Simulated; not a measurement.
Consider Mn.

```
CELL_PARAMETERS angstrom
0.00000 0.00000 -3.08100
3.08100 -3.08100 0.00000
-3.08100 -3.08100 0.00000
ATOMIC_POSITIONS crystal
Mn 0.50000 0.50000 0.00000
Mn 0.00000 0.00000 0.00000
Mn 0.50000 0.00000 0.50000
Mn 0.00000 0.50000 0.50000
```

Space group Im-3m; computed pressure about −17 GPa in this cell; spin-polarised.

The calculation used DFT, PBE, PAW, plane waves, scalar-relativistic.

> What can the converged valence pseudo-density, electron localisation function and spin density tell about the bonding?

Mn–Mn (2.67 Å): ρ is about 0.26 e/Å³ halfway; the ELF is about 0.30 at the midpoint: no localised pair shows between them.
The largest spin moments sit on Mn: +2.9 μB (×2) and −2.9 μB (×2) in one cell of 4 atoms: antiferromagnetic in this solution, which needn't be the ground state, with some nearest magnetic neighbours parallel and some opposed. The cell of the calculation (2 atoms) carries 0.0 μB of net spin moment.

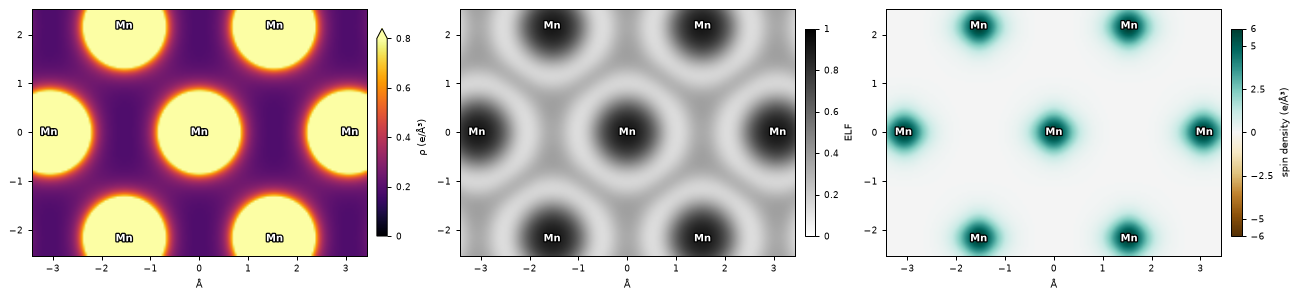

Computed valence pseudo-density, electron localisation function and spin density on the (001) plane of the cell of the magnetic structure, in this order. 

In a PAW calculation such maps are meaningful between the atoms, not at the nuclei.

Cost: the run behind this (2 atoms in its input) took 8.4 s of wall time on 2 threads of Intel Xeon Platinum 8375C (Ice Lake), with a peak memory of 0.61 GiB. Command: `dft run input.yaml --threads 2 --pin off --max-ram 5120MiB --backend cpu --events-out ev --progress --plain --runs-dir out`. The host was shared, so the time is rough. The program was a development build.
